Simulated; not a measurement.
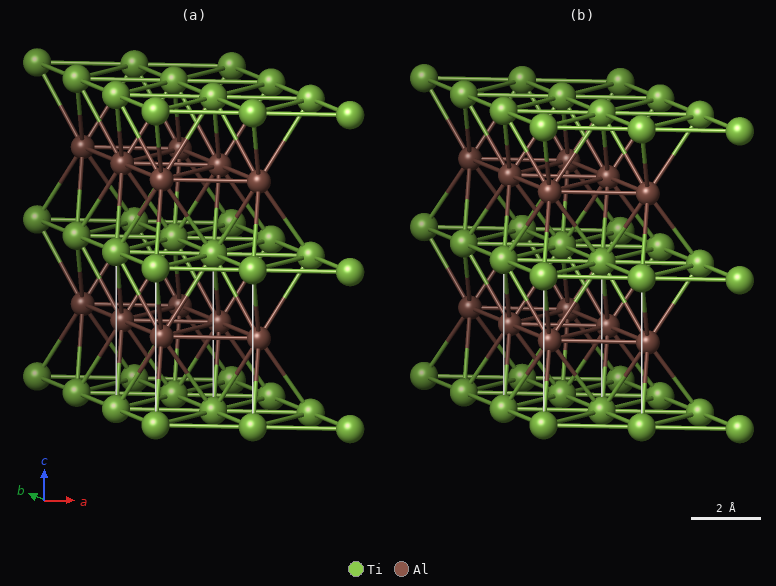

Left: a symmetric starting cell of TiAl. Right: the same structure after one change, at the same scale. The picture is a ball-and-stick view of the cell of the calculation, repeated 2 × 3 × 2 with one cell outlined, seen slightly off an axis.

The calculation used an electronic-structure code, DFT LDA, scalar-relativistic, plane waves, PAW. (plane-wave cutoff 420 eV; k-point mesh 18 × 18 × 10; occupations gaussian; smearing width 0.1 eV; no spin polarisation)

> What distinguishes the right structure from the left one?

The cell is strained by −5.1 % along c and +0.9 % across it (volume −3.5 %), the atoms keeping their fractional coordinates. No relaxation follows. The starting cell wasn't computed here and needn't be at equilibrium, so the pressure needn't be due to the change alone.

> How do the computed properties respond?

Some distances before and after: Al–Ti 2.866 → 2.777 Å, Ti–Ti 2.867 → 2.892 Å, Al–Al 2.867 → 2.892 Å. The space group stays P-6m2 (No. 187). The pressure is −1.4 GPa (not all of it need come from the change, since the unchanged cell can be under pressure at this level too). The principal stresses (compression positive) are 3.6 GPa along c and −3.9 GPa across it. All forces vanish by symmetry.

Cost: the LDA single point behind this (2 atoms in its input) took 16 s on one thread (processor not recorded). Command: `dft run input.yaml --threads 1 --pin off --max-ram 1331MiB --backend cpu --events-out ev --progress --plain --runs-dir out`. The program was a development build.
